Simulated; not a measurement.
**ScCuS2: relaxation and properties**

This session takes ScCuS2 and sets out to find the equilibrium cell, compute bands, density of states and charges and locate the band edges and the effective masses.

Method: DFT r2SCAN, scalar-relativistic, plane waves, PAW.

### 1 The structure to begin with

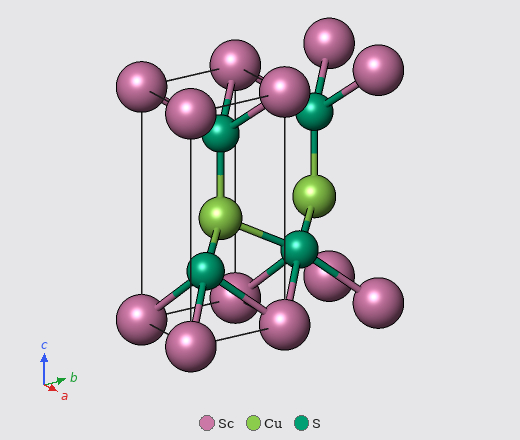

The starting structure, seen slightly off an axis (scandium pink, copper green, sulfur teal). 1×2×1 cells are drawn. Atoms on the faces are drawn again on the opposite ones.

Coordinates:

```
CELL_PARAMETERS angstrom
3.73330 0.00000 0.00000
-1.86665 3.23313 0.00000
0.00000 0.00000 6.09800
ATOMIC_POSITIONS crystal
Sc 0.00000 0.00000 0.00000
Cu 0.33333 0.66667 0.41260
S 0.33333 0.66667 0.77600
S 0.66667 0.33333 0.25420
```

The structure comes from the Crystallography Open Database.

### 2 Probe: one point at the start

input.yaml

```yaml
crystal:
  lattice:
    - [3.7332988569, 0.0, 0.0]
    - [-1.8666494284, 3.23313165, 0.0]
    - [0.0, 0.0, 6.098]
  atoms:
    - { symbol: Sc, position: [0.0, 0.0, 0.0] }
    - { symbol: Cu, position: [0.3333333333, 0.6666666667, 0.4126], spin: 1.0 }
    - { symbol: S, position: [0.3333333333, 0.6666666667, 0.776] }
    - { symbol: S, position: [0.6666666667, 0.3333333333, 0.2542] }
basis:
  ecutwfc: 500
kpoints:
  mp_grid: { grid: [6, 6, 4] }
hamiltonian:
  xc: r2scan
scf:
  occupations: { method: gaussian, width: 0.1 }
  lower_state_search: "off"
output:
  forces: true
  stress: true
  eigenvalues: true
  populations: true
magnetization:
  spin_polarized: true
```

Run with:

```bash
$ dft run input.yaml --threads 1 --pin off --max-ram 2560MiB --backend cpu --events-out ev --progress --plain --runs-dir out
```

What it wrote, cut to the lines that bear on the results:

```text
Warning: RAYON_NUM_THREADS=1 ignored (pool sized by the plan → 1); use --threads N
[...]
Pseudopotentials: kind: paw
Pseudopotential: Sc, paw, valence charge 11, recommended cutoff 500 eV (meta_gga), Sc.paw
Pseudopotential: Cu, paw, valence charge 19, recommended cutoff 500 eV (meta_gga), Cu.paw
Pseudopotential: S, paw, valence charge 6, recommended cutoff 500 eV (meta_gga), S.paw
Functional definition: r2SCAN
[...]
Crystal: 4 atoms, lattice volume = 73.604 Å³
Basis set: ecut = 500 eV, 1811 PW (Γ), exchange–correlation on 120×120×180 points (64 copies of the dense FFT grid, shifted against one another)
Bands: 26, of which v1, the nominal top of the filled ones, is band 21 counted from 1 (20 counted from 0)
Symmetry: 6 space group operations
Space group: P3m1 (ITA 156), of the structure as read, at distance tolerance 4.2e-5 Å
[...]
WARN: the starting moments were not kept: the SCF closed with an absolute magnetisation of 7.7e-6 μB, where they sum to 1 μB in size (1 site). That is at most 0.1 of that sum. Measured as dr2_m measures the in/out step, that magnetisation stands 1.3e-11 eV from none, at or under the [...]
Free energy (F): -10589.428777 eV
[...]
E sigma→0 (E₀):  -10589.428777 eV
Fermi energy:    9.508931 eV
[...]
--- Forces (eV/Å), atoms counted from 1 ---
  atom   1  Sc    -0.00000000     0.00000000    -0.01530369
  atom   2  Cu     0.00000000    -0.00000000    -0.34738334
  atom   3  S     -0.00000000    -0.00000000     0.22154776
  atom   4  S     -0.00000000    -0.00000000     0.14114075
[...]
--- Stress (GPa, compression-positive) ---
       -1.093835      -0.000000       0.000000
       -0.000000      -1.093835      -0.000000
        0.000000      -0.000000      -1.288271
  P = ⅓ Tr σ = -1.1586 GPa (-11.586 kbar)
--- Band table (eV; the first three rows and the last of 48) ---
[... band rows left out ...]
[...]
--- Löwdin populations: 4 sites ---
  site symbol       q [e]    m [muB]
     0     Sc     10.1422     0.0000
     1     Cu     18.3475     0.0000
     2      S      6.5840    -0.0000
     3      S      6.6916    -0.0000
  spilling = 0.005588 (of n_electrons = 42.000000)
```

Wall time 55 s (1 thread of Arm Neoverse V2, shared host); peak memory 0.53 GiB.

Per atom:

```
atom  Löwdin electrons
 Sc1             10.14
 Cu2             18.35
  S3              6.58
  S4              6.69
```

The Löwdin counts miss 0.23 of the 42 electrons, which the atomic orbitals do not span, so they are no charges.

Read-out: pressure -1.2 GPa, largest force 0.35 eV/Å, gap on this mesh 1.11 eV. The gap decides the next run's mesh: 9×9×6 points and a smearing of 0.02 eV.

(Continued in part 2 of 4.)
